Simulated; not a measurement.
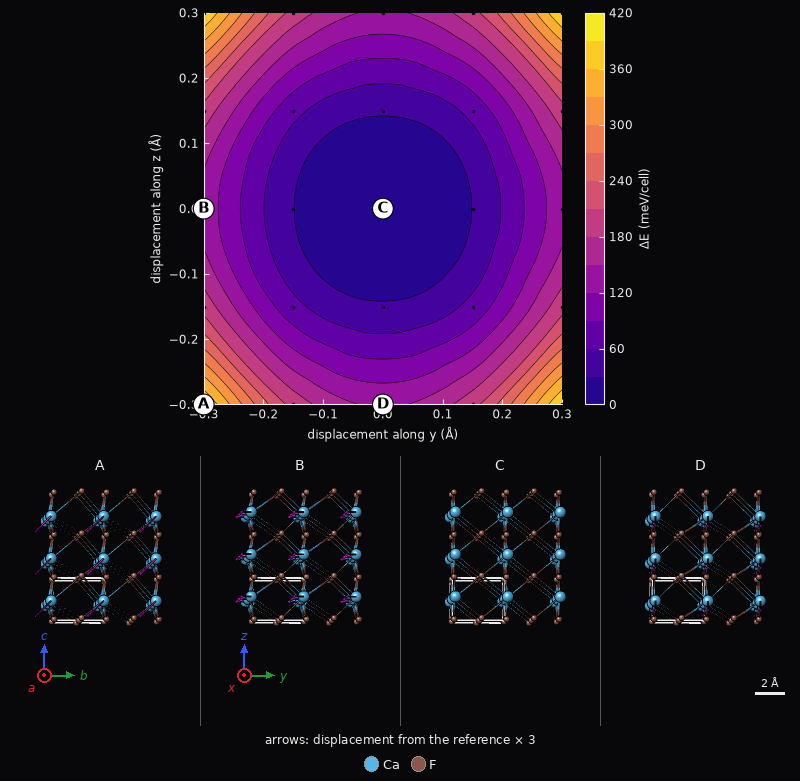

Energy scan for crystalline CaF₂ (P4/mmm), in which the Ca atom (one in each cell of 3 atoms) is moved over the plane of the Cartesian directions y and z, all else fixed. The map is interpolated between the computed points (dots). The lettered frames are marked on it. A ball-and-stick model of the cell of the calculation, repeated 2 × 2 × 3 with one cell outlined, seen nearly along the normal of the scanned plane. Purple arrows: displacements from the reference.

Computed with DFT r2SCAN, scalar-relativistic, plane waves, PAW. Set-up: plane-wave cutoff 500 eV; k-point mesh 6 × 6 × 8; occupations gaussian; smearing width 0.05 eV; no spin polarisation. Energies (free energies at the smearing named) are counted from the cell as listed in its source, which wasn't relaxed.

Where is the lowest point of the map, and what else does it tell?

In pairs of (displacement along y (Å); displacement along z (Å)): the lowest computed point lies at (0.00, 0.00) (0 meV/cell), the highest at (−0.30, −0.30), (0.30, 0.30), (0.30, −0.30), (−0.30, 0.30) (391 meV/cell).  Over the ranges scanned the energy rises by about as much along both axes. The frames lie at A (−0.30, −0.30): 391 meV/cell, B (−0.30, 0.00): 139 meV/cell, C (0.00, 0.00): 0 meV/cell, D (0.00, −0.30): 146 meV/cell.

Run times: 9 of the runs behind this (r2SCAN single point; inputs of 3 atoms) took 4.4 to 10 s of wall time each (median 8 s), on one thread of Arm Neoverse V2 or Intel Xeon Platinum 8488C (Sapphire Rapids). Launch command: `dft run input.yaml --threads 1 --pin off --max-ram 2560MiB --backend cpu --events-out ev --progress --plain --runs-dir out`. The hosts were shared, so the times are rough. The program was a development build.
